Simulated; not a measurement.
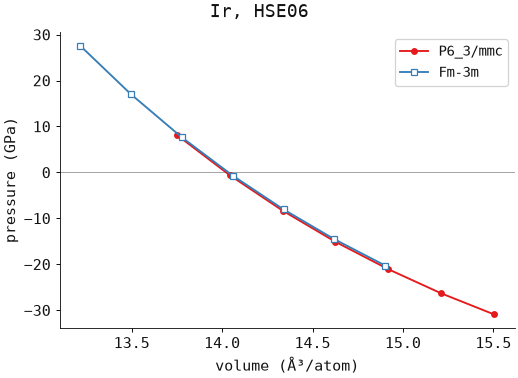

Plotted: pressure against volume, with one curve for each structure, for Ir.

Computed with an electronic-structure code: plane-wave DFT, no spin polarisation; energies at scaled volumes of the given cell, shape and fractions fixed, counted from the fit's minimum, third-order Birch-Murnaghan fit. Level: HSE06.

- occupations: Fermi–Dirac
- smearing width: 0.05 eV
- potentials: built-in PAW
- wave cutoff: 420 eV
- density cutoff: 1680 eV

Settings that differ: P6_3/mmc: k mesh 6×6×4; Fm-3m: k mesh 8×8×8.

Question: For P6_3/mmc: read off the course of the pressure.

Answer: It falls from 8.16 GPa at volume 13.75 Å³/atom to −30.93 GPa at 15.50 Å³/atom, and changes sign near 14.02 Å³/atom.

Question: For Fm-3m: read off the course of the pressure.

Answer: It falls from 27.58 GPa at volume 13.22 Å³/atom to −20.29 GPa at 14.90 Å³/atom, and changes sign near 14.04 Å³/atom.

Caveats: coarse k mesh; the atomic fractions, and in a volume scan the shape, are frozen while scaling, which makes layered, chain and framework solids too stiff.

The computed values:

P6_3/mmc:
```
volume (Å³/atom)  pressure (GPa)
           13.75            8.16
           14.04           -0.60
           14.33           -8.32
           14.63          -15.12
           14.92          -21.09
           15.21          -26.34
           15.50          -30.93
```

Fm-3m:
```
volume (Å³/atom)  pressure (GPa)
           13.22           27.58
           13.50           17.00
           13.78            7.62
           14.06           -0.70
           14.34           -8.06
           14.62          -14.55
           14.90          -20.29
```

Timing: of two timed runs behind this (HSE06 equation of state), the shorter took 73 s of wall time and the longer 2.2 min, on 2 threads of AMD EPYC 7R13 (Zen 3). The hosts were shared, and the program was a development build.
